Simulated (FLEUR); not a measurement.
# Sn: 7 runs along one coordinate

System: Sn (Immm, 1 atom in the cell).
Method: Kohn-Sham DFT of a periodic cell, PBE, all-electron, no spin polarisation (FLEUR MaX-R8.1 (later development tree)).

The 7 runs differ only in the geometry, by an even scaling of the cell at fixed fractional positions. The structure derives from a Materials Project entry.

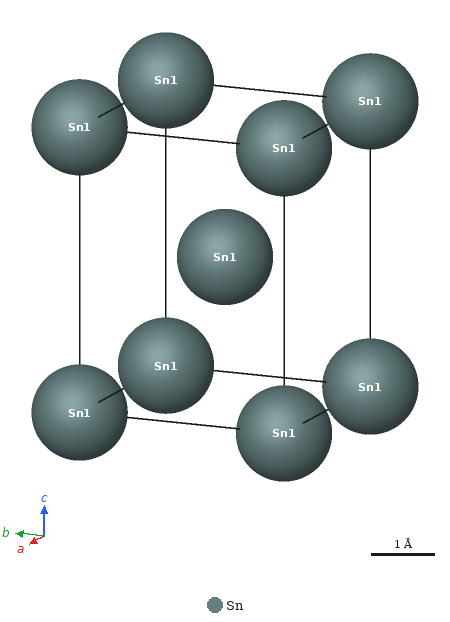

Figure 1. The structure of run 4 (spheres-only view of the cell 2 times as large as that of the calculation, set on its symmetry axes, seen at an oblique angle; atoms are numbered from 1 in the order of the input).

**Input of run 4**
```
<?xml version="1.0" encoding="UTF-8" standalone="no"?>
<fleurInput fleurInputVersion="0.39">
   <comment>
      Sn                                                                                                  
   </comment>
   <calculationSetup>
      <cutoffs Kmax="4.1" Gmax="12.7" GmaxXC="12.7" numbands="0"/>
      <scfLoop itmax="60" minDistance="0.00001" maxIterBroyd="15" imix="Anderson" alpha="0.05" precondParam="0.0" spinf="2.0" sdNocoIR="T"/>
      <coreElectrons ctail="T" frcor="F" kcrel="0" coretail_lmax="0"/>
      <xcFunctional name="pbe" relativisticCorrections="F"/>
      <magnetism jspins="1"/>
      <soc l_soc="F" theta="0.0" phi="0.0" spav="F"/>
      <expertModes spex="0" secvar="F"/>
      <geometryOptimization l_f="T" forcealpha="1.0" forcemix="BFGS" epsdisp="0.0005" epsforce="0.0002"/>
      <ldaU l_linMix="F" mixParam="0.05" spinf="1.0"/>
   </calculationSetup>
   <cell>
      <bzIntegration valenceElectrons="22.0" mode="hist" fermiSmearingEnergy="0.00183747">
         <kPointListSelection listName="default-1"/>
         <!-- k-points included here -->
         <xi:include xmlns:xi="http://www.w3.org/2001/XInclude" href="kpts.xml"> </xi:include>
      </bzIntegration>
      <!-- symmetry operations included here -->
      <xi:include xmlns:xi="http://www.w3.org/2001/XInclude" href="sym.xml"> </xi:include>
      <bulkLattice scale="1.0">
         <bravaisMatrix>
            <row-1>   -3.2626858534407592     3.3552975513551559     4.4188259656494129</row-1>
            <row-2>    3.2626858534407592    -3.3552975513551559     4.4188259656494129</row-2>
            <row-3>    3.2626858534407592     3.3552975513551559    -4.4188259656494129</row-3>
         </bravaisMatrix>
      </bulkLattice>
   </cell>
   <atomSpecies>
      <species name="Tin (Sn)" element="Sn" atomicNumber="50">
         <mtSphere radius="2.66" gridPoints="879" logIncrement="0.015"/>
         <atomicCutoffs lmax="11" lnonsphr="8"/>
         <electronConfig flipSpins="F">
            <coreConfig>(1s1/2) (2s1/2) (2p1/2) (2p3/2) (3s1/2) (3p1/2) (3p3/2) (3d3/2) (3d5/2)</coreConfig>
            <valenceConfig>(4s1/2) (4p1/2) (4p3/2) (5s1/2) (4d3/2) (4d5/2) (5p1/2) (5p3/2)</valenceConfig>
            <stateOccupation state="(5p1/2)" spinUp="0.333333" spinDown="0.333333"/>
            <stateOccupation state="(5p3/2)" spinUp="0.666667" spinDown="0.666667"/>
         </electronConfig>
         <energyParameters s="5" p="5" d="4" f="4"/>
         <lo type="SCLO" l="0" n="4" eDeriv="0"/>
         <lo type="SCLO" l="1" n="4" eDeriv="0"/>
         <lo type="SCLO" l="1" n="4" eDeriv="1"/>
         <lo type="SCLO" l="2" n="4" eDeriv="2"/>
         <lo type="SCLO" l="3" n="4" eDeriv="2"/>
      </species>
   </atomSpecies>
   <atomGroups>
      <atomGroup species="Tin (Sn)">
         <relPos label="                   1">.0000000000 .0000000000 .0000000000</relPos>
         <force calculate="T" relaxXYZ="TTT"/>
      </atomGroup>
   </atomGroups>
   <output dos="F" band="F" slice="F">
      <checks vchk="F" cdinf="F"/>
      <bandDOS minEnergy="-.5*Htr" maxEnergy="0.5*Htr" sigma="0.015" storeEVData="T"/>
      <vacuumDOS vacdos="F" integ="F" star="F" nstars="0" locx1="0.0" locy1="0.0" locx2="0.0" locy2="0.0" nstm="0" tworkf="0.0"/>
      <unfoldingBand unfoldBand="F" supercellX="1" supercellY="1" supercellZ="1"/>
      <plotting iplot="0" polar="F">
         <plot TwoD="T" vec1="  1.0  0.0  0.0" vec2="  0.0  1.0  0.0" vec3="  0.0  0.0  1.0" zero="  0.0  0.0  0.0" file="plot"/>
      </plotting>
      <chargeDensitySlicing numkpt="0" minEigenval="0.0" maxEigenval="0.0" nnne="0" pallst="F"/>
      <specialOutput eonly="F"/>
      <moessbauerParams electricFieldGradient="T" isomerShift="T" coreHyperfine="T" valenceHyperfine="T"/>
      <magneticCircularDichroism mcd="F" energyLo="-10.0" energyUp="0.0"/>
   </output>
  <!-- We include the file relax.xml here to enable relaxations (see documentation) -->
  <xi:include xmlns:xi="http://www.w3.org/2001/XInclude" href="relax.xml"> <xi:fallback/> </xi:include>
</fleurInput>
```

Command:
```bash
inpgen -f crystal.txt -profile fastHighL; fleur_MPI
```

Lattice vectors (Å) and fractional positions of run 4:
```
  -1.726539    1.775547    2.338342
   1.726539   -1.775547    2.338342
   1.726539    1.775547   -2.338342
Sn  0.000000  0.000000  0.000000
```

Run 5 has the same physical settings and fractional positions; its lattice vectors (Å) are:
```
  -1.737973    1.787306    2.353828
   1.737973   -1.787306    2.353828
   1.737973    1.787306   -2.353828
```

**Results, with one run withheld**

| run | volume per atom (Å³) | free energy per atom, from the lowest run given (meV) |
| --- | --- | --- |
| 1 | 26.953 | 7.03 |
| 2 | 27.526 | 1.54 |
| 3 | 28.100 | 0.00 |
| 4 | 28.673 | 1.96 |
| 5 | 29.247 | ? |
| 6 | 29.820 | 14.90 |
| 7 | 30.394 | 25.22 |

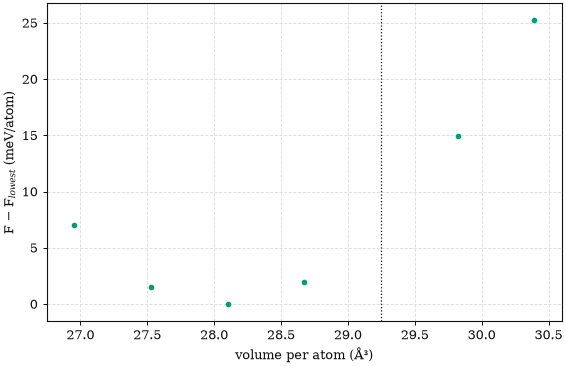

Figure 2. Free energy per atom of the runs given; the dotted line marks run 5.

Estimate the energy of run 5 from the others.

A cubic polynomial in V^(−2/3) (the Birch–Murnaghan form), fitted to the 6 runs given, misses them by under 0.01 meV per atom. With x = V^(−2/3) − 0.10709 Å⁻², it reads F = 1.1904 − 1969.1 x + 8.0108e+05 x² + 2.9898e+06 x³ (meV per atom). At run 5 it gives 7.05 meV per atom, and the run itself gives 7.04. The fit has its minimum at 28.054 Å³ per atom, where V d²F/dV² gives 48.4 GPa. Cell shape and fractional positions are held, so this is the stiffness under even scaling; the relaxed bulk modulus wasn't computed.

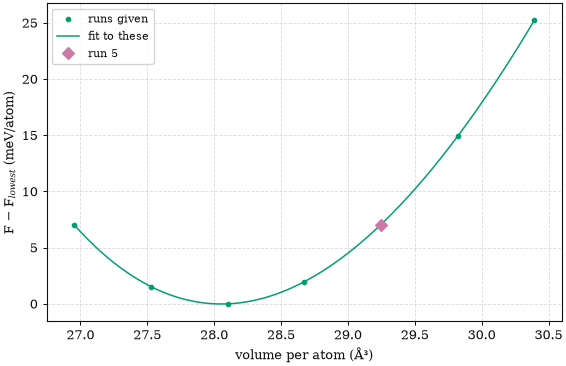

Figure 3. The fit and the withheld run.

**Output (run 5)**
```
Welcome to FLEUR        (www.flapw.de)
      MaX-Release 8.1          (www.max-centre.eu)

 ========== k-point set info ==========
 Selected k-point list: default-1
 k-point list type: mesh
 11 x 11 x 11
 Number of k points: 216

 ------------Calculation Setup---------------------------
 Number of MPI-tasks      :            1
 Number of PE/node        :            1
 Number of OMP-threads    :            1
 Most efficient MPI parallelization for:
           1           2           3           4           6           8           9          12          18          24          27          36          54          72         108         216
 Additional eigenvalue parallelization possible
 Number of basis functions:          274
 Approximate size of matrices (H+S) per k-point:         0.001 GB
 --------------------------------------------------------

 Iteration:     1   Distance:       4.00643990 me/bohr^3

 Iteration:     2   Distance:       3.74533732 me/bohr^3

 Iteration:     3   Distance:       1.26571027 me/bohr^3

 Iteration:     4   Distance:       0.11911703 me/bohr^3

 Iteration:     5   Distance:       0.10950234 me/bohr^3

 Iteration:     6   Distance:       0.00736380 me/bohr^3

 Iteration:     7   Distance:       0.00309683 me/bohr^3

 Iteration:     8   Distance:       0.00149418 me/bohr^3

 Iteration:     9   Distance:       0.00008322 me/bohr^3

 Iteration:    10   Distance:       0.00004259 me/bohr^3

 Iteration:    11   Distance:       0.00000763 me/bohr^3

 ********************************************************************
 Run finished successfully
 Stop message:
   all done
 ********************************************************************
```

Wall times: PBE equation of state (6 runs), 54 to 66 s each; PBE single point, 2.1 min. They ran on one thread of Arm Neoverse V1. The times give a sense of scale, and aren't a controlled comparison. The hosts were shared with other jobs.
